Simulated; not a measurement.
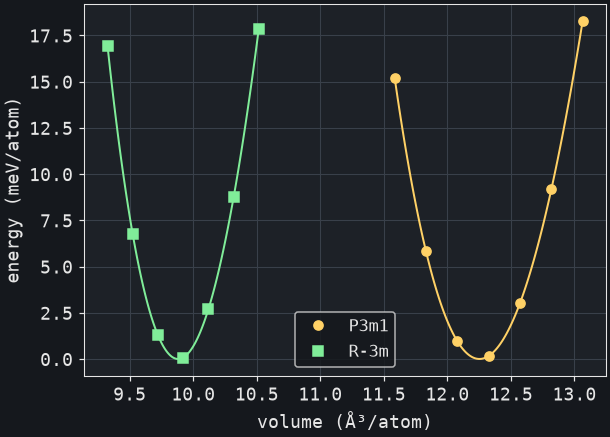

The figure shows the energy against volume, with one curve for each structure, for MgZnO₂. Each energy curve has its own zero, so the curves don't rank the structures.

Method: all-electron LAPW DFT, no spin polarisation; energies at scaled volumes of the given cell, shape and fractions fixed, counted from the fit's minimum, third-order Birch-Murnaghan fit. Level: PBE.

- occupations: Fermi–Dirac
- smearing width: 0.05 eV
- potentials: all electron LAPW, scalar relativistic

Settings that differ: P3m1: k mesh 9×9×5; R-3m: k mesh 10×10×10.

Order the curves by fitted equilibrium volume, smallest first.

Answer. R-3m 9.881, P3m1 12.252 Å³/atom.

Order the curves by fitted bulk modulus, smallest first.

Answer. P3m1 121.7, R-3m 156.8 GPa.

Keep in mind: shape and atomic fractions are frozen while scaling, which makes layered, chain and framework solids too stiff.

The computed values:

P3m1:
```json
{"volume (Å³/atom)": "11.58", "energy (meV/atom)": "15.20"}
{"volume (Å³/atom)": "11.83", "energy (meV/atom)": "5.82"}
{"volume (Å³/atom)": "12.08", "energy (meV/atom)": "0.96"}
{"volume (Å³/atom)": "12.32", "energy (meV/atom)": "0.16"}
{"volume (Å³/atom)": "12.57", "energy (meV/atom)": "3.02"}
{"volume (Å³/atom)": "12.82", "energy (meV/atom)": "9.17"}
{"volume (Å³/atom)": "13.06", "energy (meV/atom)": "18.28"}
```

R-3m:
```json
{"volume (Å³/atom)": "9.33", "energy (meV/atom)": "16.94"}
{"volume (Å³/atom)": "9.52", "energy (meV/atom)": "6.75"}
{"volume (Å³/atom)": "9.72", "energy (meV/atom)": "1.29"}
{"volume (Å³/atom)": "9.92", "energy (meV/atom)": "0.08"}
{"volume (Å³/atom)": "10.12", "energy (meV/atom)": "2.69"}
{"volume (Å³/atom)": "10.32", "energy (meV/atom)": "8.74"}
{"volume (Å³/atom)": "10.52", "energy (meV/atom)": "17.87"}
```

Run times: of two timed runs behind this (PBE equation of state; inputs of 4 atoms), the shorter took 3.5 min of wall time and the longer 4.9 min, on 2 threads of AMD EPYC 7R43 (Zen 3) or Arm Neoverse V1. The hosts were shared with other jobs. The program was a development build.
